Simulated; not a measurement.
```xyz
32
Lattice="-4.5485 4.5485 4.5485 4.5485 -4.5485 4.5485 4.5485 4.5485 -4.5485" Properties=species:S:1:pos:R:3 pbc="T T T"
Mn    0.0000    4.5485    0.0000
Ga   -0.0032    2.2738    2.2747
Ga    0.0000    0.0000    4.5485
Ga    2.2738    2.2747    4.5453
Ga    4.5453    2.2747    2.2738
Ga   -2.2747    4.5453    2.2747
Ga   -2.2737    2.2747    4.5516
Ga    4.5485    0.0000    0.0000
Ga    2.2747    4.5516    2.2747
Ga    0.0032    2.2737    6.8222
Ga    0.0000    0.0000    0.0000
Ga    2.2747    2.2738   -0.0032
Ga    4.5516    2.2747   -2.2737
Ga    2.2737    0.0032    2.2737
Ga    6.8222    2.2737    0.0032
Ga    2.2747    4.5453   -2.2747
N    -1.1431    5.6916    1.1431
N    -1.1361    3.4124    3.4121
N     3.4121    5.6846    1.1361
N     5.6846   -1.1361    1.1363
N     3.4124    3.4121    3.4124
N     1.1361    1.1363   -1.1361
N     1.1361    7.9606    1.1361
N     3.4124    1.1361    1.1363
N     1.1361    5.6846    3.4121
N     3.4054   -1.1431    3.4054
N    -1.1361    1.1363    1.1361
N     1.1431    3.4054    1.1431
N     3.4121    3.4124   -1.1361
N     1.1363    1.1361    3.4124
N     1.1363   -1.1361    5.6846
N     1.1431    5.6916   -1.1431
```

Spin-polarised.

Method: DFT PBE, scalar-relativistic, plane waves, PAW.

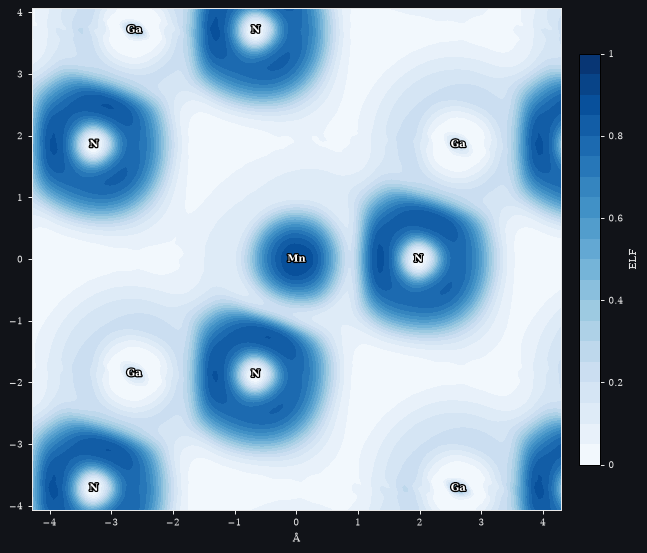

MnGa$_{15}$N$_{16}$ (cell with a defect). ELF on the (11̄0) plane of the calculation cell.

In a PAW calculation such maps are meaningful between the atoms, not at the nuclei.

Interpret the plot.

Answer. The plane passes through Mn, Ga and N nuclei.
Ga–N (1.97 Å): the ELF peaks at about 0.85 in the valence shell of N, 0.7 Å from its nucleus, and is about 0.45 at the midpoint.
Mn–N (1.98 Å): the ELF peaks at about 0.85 in the valence shell of N, 0.6 Å from its nucleus, and is about 0.30 at the midpoint.
The features right at Mn lie inside the PAW spheres, where the map follows smoothed inner orbitals and isn't to be read closely.

Which magnetic arrangement did the calculation end in?

Answer. A single local moment; site moments Mn: +3.1 μB in one cell of 32 atoms.

Run time: a run of the PBE relaxation behind this (32 atoms in its input) needed 61 s of wall time on 4 threads of Arm Neoverse V1, with a peak memory of 1.6 GiB. The command was `dft run input.yaml --threads 4 --pin off --max-ram 6144MiB --backend cpu --events-out ev --progress --plain --runs-dir out`. The host was shared, and the program was a development build.
